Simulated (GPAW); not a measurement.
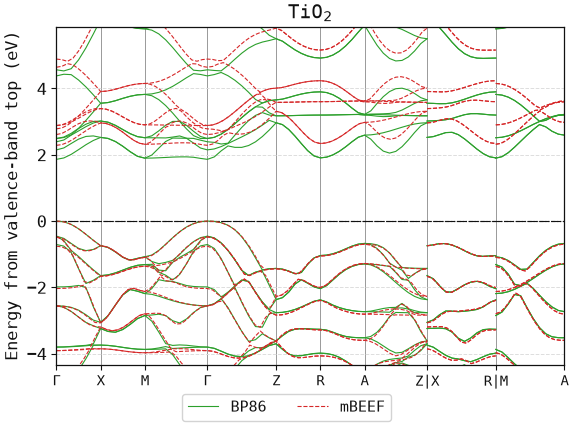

Band structures of rutile TiO₂, space group P4_2/mnm, 6 atoms in the cell (a = 4.600 Å, c = 2.959 Å (tetragonal axes)), by two methods on the same cell. Each is counted from its own valence-band top.

What changes from one method to the other?

Answer. BP86 gives a gap of 1.86 eV along the path and mBEEF gives a gap of 2.29 eV along the path.

Settings. BP86: PAW data sets generated in the run's folder for this functional, no spin polarisation, no spin-orbit coupling, 4×4×6 k mesh, 800 eV cutoff, Fermi-Dirac smearing of 0.05 eV (GPAW 26.7.0). mBEEF: GPAW PAW data sets (gpaw-data 1.2.1), no spin polarisation, no spin-orbit coupling, 4×4×6 k mesh, 800 eV cutoff, Fermi-Dirac smearing of 0.05 eV (GPAW 26.7.0).

The cell is at 1 GPa in mBEEF and 5 GPa in BP86. The k mesh is coarse. The cell is a database's computed one. mBEEF: the PAW data sets were made with another functional. LDA, GGA and most meta-GGA functionals understate gaps.

Wall-clock times with 6 atoms in the input: BP86 band structure, 90 s on one thread of Intel Xeon 6975P-C (Granite Rapids); mBEEF band structure, 8.9 min on one thread of Arm Neoverse V1. Each time covers all that its run computed. The hosts were shared, so the times are rough.
